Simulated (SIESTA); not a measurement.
## A series of single points on V

System: V (P6₃/mmc, 2 atoms in the cell).
Method: Kohn-Sham DFT of a periodic cell, PBEsol, PseudoDojo 0.4 standard, converted to PSML, spin-polarised (SIESTA 5.4.2).

The 7 runs differ only in the geometry, by an even scaling of the cell at fixed fractional positions. The structure derives from a Materials Project entry.

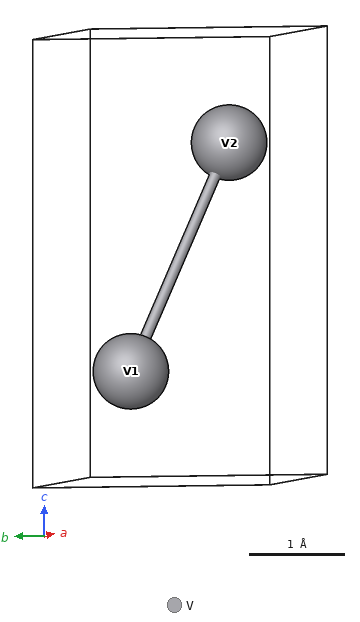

Figure 1. The structure of run 4 (ball-and-stick view of the cell of the calculation, seen at an oblique angle; atoms are numbered from 1 in the order of the input). An atom can appear more than once, as a periodic image.

## Input of run 4
```
SystemName                      V
SystemLabel                     V
NumberOfSpecies                 1
NumberOfAtoms                   2
%block ChemicalSpeciesLabel
  1  23 V
%endblock ChemicalSpeciesLabel

LatticeConstant                 1.0 Ang
%block LatticeVectors
     2.6042941027     0.0000000000     0.0000000000
    -1.3021470513     2.2553848518     0.0000000000
     0.0000000000     0.0000000000     4.7233360000
%endblock LatticeVectors
AtomicCoordinatesFormat         Fractional
%block AtomicCoordinatesAndAtomicSpecies
     0.3333333333     0.6666666667     0.2500000000  1  V
     0.6666666667     0.3333333333     0.7500000000  1  V
%endblock AtomicCoordinatesAndAtomicSpecies

%block kgrid.MonkhorstPack
   12   0   0  0.0
    0  12   0  0.0
    0   0   6  0.0
%endblock kgrid.MonkhorstPack
XC.Functional                   GGA
XC.Authors                      PBEsol
PAO.BasisSize                   DZP
PAO.EnergyShift                 0.003 Ry
Mesh.Cutoff                     800 Ry
Spin                            polarized
%block DM.InitSpin
    1   2.000
    2   2.000
%endblock DM.InitSpin
OccupationFunction              FD
ElectronicTemperature           0.05 eV
MaxSCFIterations                200
SCF.MustConverge                false
SCF.Mixer.Method                Pulay
SCF.Mixer.Weight                0.1
SCF.Mixer.History               10
SCF.DM.Tolerance                5.0e-05
SCF.H.Tolerance                 1.0e-03 eV
WriteForces                     true
Charge.Mulliken                 end
Charge.Hirshfeld                end
Charge.Voronoi                  end
SaveRho                         true
SaveElectrostaticPotential      true
%block PAO.Basis
  V 5
  n=3 0 2
    2.997 0.000
  n=4 0 2
    8.412 0.000
  n=3 1 2
    3.380 0.000
  n=4 1 1
    8.412
  n=3 2 2
    5.772 0.000
%endblock PAO.Basis
```

Command:
```bash
siesta < V.fdf > V.out 2>&1
```

Run 2 has the same physical settings and fractional positions; its lattice vectors (Å) are:
```
   2.569097    0.000000    0.000000
  -1.284548    2.224903    0.000000
   0.000000    0.000000    4.659499
```

## Results, with one run withheld

```csv
run,volume per atom (Å³),"free energy per atom, from the lowest run given (meV)",pressure (GPa)
1,13.039,4.22,5.43
2,13.317,?,?
3,13.594,0.00,−2.65
4,13.872,7.53,−6.05
5,14.149,20.96,−9.35
6,14.427,39.65,−12.19
7,14.704,62.99,−14.62
```

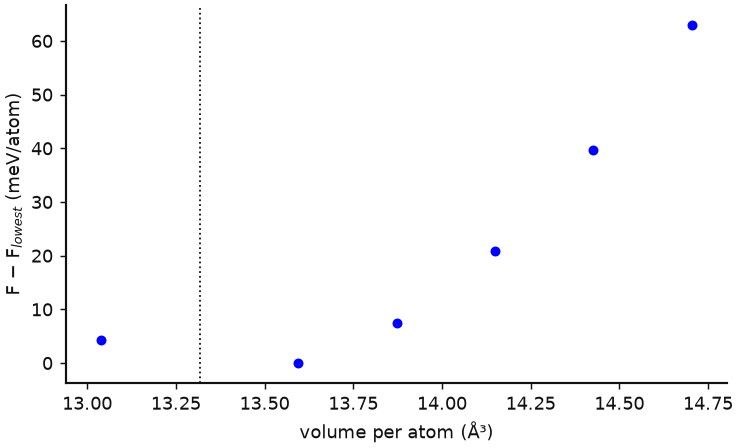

Figure 2. Free energy per atom of the runs given; the dotted line marks run 2.

Estimate the energy of run 2 from the others.

A cubic polynomial in V^(−2/3) (the Birch–Murnaghan form), fitted to the 6 runs given, misses them by at most 0.07 meV per atom. With x = V^(−2/3) − 0.17260 Å⁻², it reads F = 10.608 − 5285.6 x + 5.7349e+05 x² − 9.2977e+05 x³ (meV per atom). At run 2 it gives −1.37 meV per atom, and the run itself gives −1.30. The slope of the fit gives a pressure −dF/dV of 1.16 GPa there, and the run prints 1.15 GPa. The fit has its minimum at 13.399 Å³ per atom, where V d²F/dV² gives 187 GPa. Cell shape and fractional positions are held, so this is the stiffness under even scaling; the relaxed bulk modulus wasn't computed.

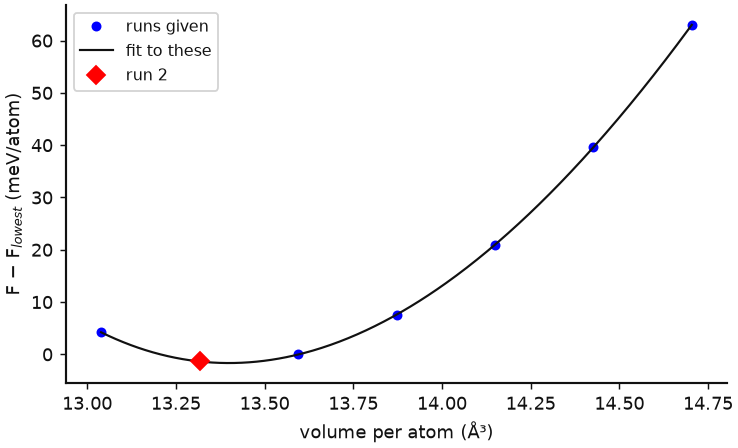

Figure 3. The fit and the withheld run.

## Some lines of the output (run 2)
```
[...]
outcell: Cell volume (Ang**3)        :     26.6337
stepf: Fermi-Dirac step function
siesta: Etot    =     -4009.654579
siesta: FreeEng =     -4009.668864
        iscf     Eharris(eV)        E_KS(eV)     FreeEng(eV)     dDmax    Ef(eV) dHmax(eV)
siesta: E_KS(eV) =            -4011.2193
siesta: E_KS - E_eggbox =     -4011.2193
siesta: Etot    =     -4011.219271
siesta: FreeEng =     -4011.242752
siesta:         Fermi =      -8.073784
siesta: Cell volume =         26.633654 Ang**3
    Orbital volume contribution        =           2.641200 eV
```

Notes: Points of doubt noted for this run: mulliken charges mean little with such far-reaching orbitals. With a small basis of atomic orbitals these values can differ much from converged plane-wave results.

Run times: 7 timed runs behind this (PBEsol single point; inputs of 2 atoms) needed 3.2 to 4.1 min of wall time each (median 3.8 min), on one thread of Arm Neoverse V2. The hosts were shared with other jobs.
